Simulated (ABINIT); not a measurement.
System: W.

```
CELL_PARAMETERS angstrom
-1.54570 -1.54614 1.56120
-1.57115 1.54525 -1.58754
1.54480 -1.61508 -1.63102
ATOMIC_POSITIONS crystal
W 0.50000 0.50000 0.50000
```

Space group P-1; computed pressure about −3 GPa in this cell.

Level of theory: ABINIT 10.8.3, Kohn-Sham DFT of a periodic cell, PBEsol, PseudoDojo NC SR PBEsol v0.4.1 standard.

**What will maps of the valence pseudo-density and electron localisation function show?**

W–W (2.72 Å): ρ is about 0.45 e/Å³ halfway; the ELF is about 0.40 at the midpoint.

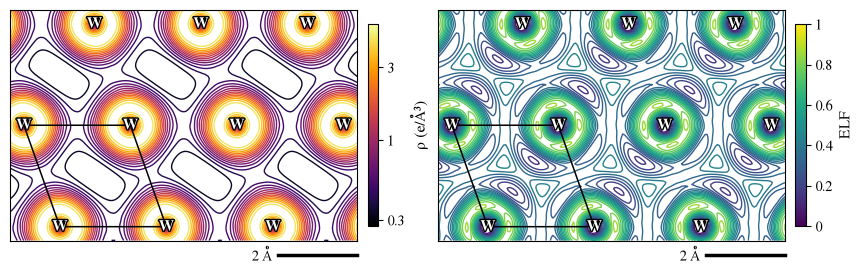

Computed valence pseudo-density and electron localisation function on the (001) plane of the conventional cell, in this order. 

Timing: the PBEsol single point behind this needed 3.5 min of wall time on one thread of Arm Neoverse V2. Launch command: `abinit run.abi > log 2>&1`. The host was shared with other jobs, which can slow a run.
